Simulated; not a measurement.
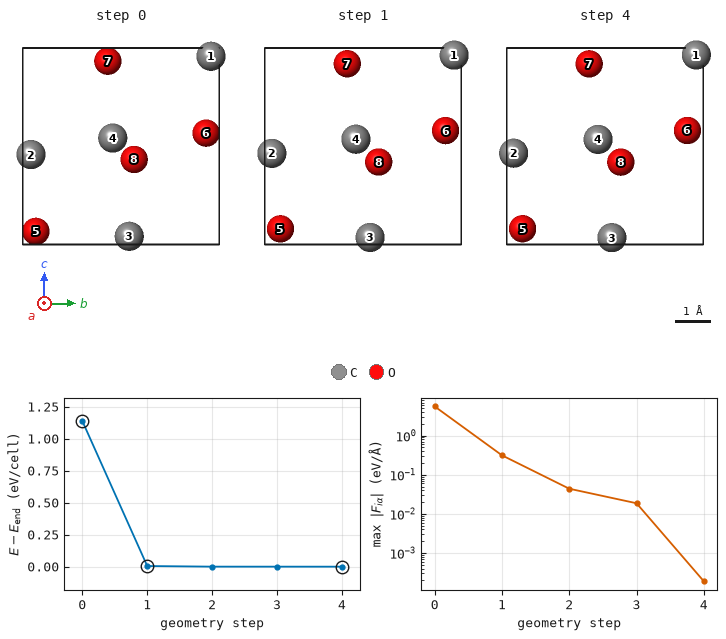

Frames of a relaxation of solid CO (set up in P2_13), marked on the history of the run. A ball-and-stick model of the cell of the calculation, seen along the a axis.

The start goes back to a measured structure.

The calculation used DFT, PAW plane waves, r2SCAN.

Input file:
```yaml
crystal:
  lattice:
    - [5.63, 0.0, 0.0]
    - [0.0, 5.63, 0.0]
    - [0.0, 0.0, 5.63]
  atoms:
    - { symbol: C, position: [0.958, 0.958, 0.958] }
    - { symbol: C, position: [0.542, 0.042, 0.458] }
    - { symbol: C, position: [0.458, 0.542, 0.042] }
    - { symbol: C, position: [0.042, 0.458, 0.542] }
    - { symbol: O, position: [0.067, 0.067, 0.067] }
    - { symbol: O, position: [0.433, 0.933, 0.567] }
    - { symbol: O, position: [0.567, 0.433, 0.933] }
    - { symbol: O, position: [0.933, 0.567, 0.433] }
  symmetry: { tolerance: 0.0003 }
kpoints:
  mp_grid: { grid: [5, 5, 5], shift: [0, 0, 0] }
magnetization:
  spin_polarized: false
scf:
  occupations: { method: fermi_dirac }
  lower_state_search: "off"
hamiltonian:
  pseudopotentials: { kind: paw }
  xc: r2scan
basis:
  ecutwfc: 500
  fft_grid_basis: typed
relax:
  max_steps: 40
output:
  forces: true
  stress: true
  eigenvalues: true
  bader: true
  populations: true
  elf: true
  write_potential: true
  volumetric_format: npy
  dos:
    e_range: [-12, 8]
    de: 0.05
    projected: { site_lists: { C: [C], O: [O] } }
  write_density: true
checkpoint:
  read: saved_state
```

Run as
```bash
dft run input.yaml --threads 2 --pin off --max-ram 3584MiB --backend cpu --events-out ev --progress --plain --runs-dir out
```

> Describe the path.

The largest moves, 0.13 Å, are those of O5, O6, O7 and O8. O5 goes along [1 1 1]. By element the largest moves are O 0.13 Å, C 0.07 Å. The cell stays as it was. Some distances before and after: C1–O5 1.063 → 1.126 Å. The space group stays P2_13 (No. 198). Over 4 geometry steps the energy falls by 1.138 eV per cell of the calculation. The largest force component goes from 5.6 to 0.00019 eV/Å. From step 0 to 1: O atoms move most (0.13 Å), energy −1.133 eV per cell of the calculation. From step 1 to 4: energy −5.0 meV per cell of the calculation.

Timing: the run behind this (8 atoms in its input) needed 1.8 min of wall time on 2 threads of Intel Xeon Platinum 8375C (Ice Lake), with a peak memory of 0.85 GiB. The host was shared, and the program was a development build.
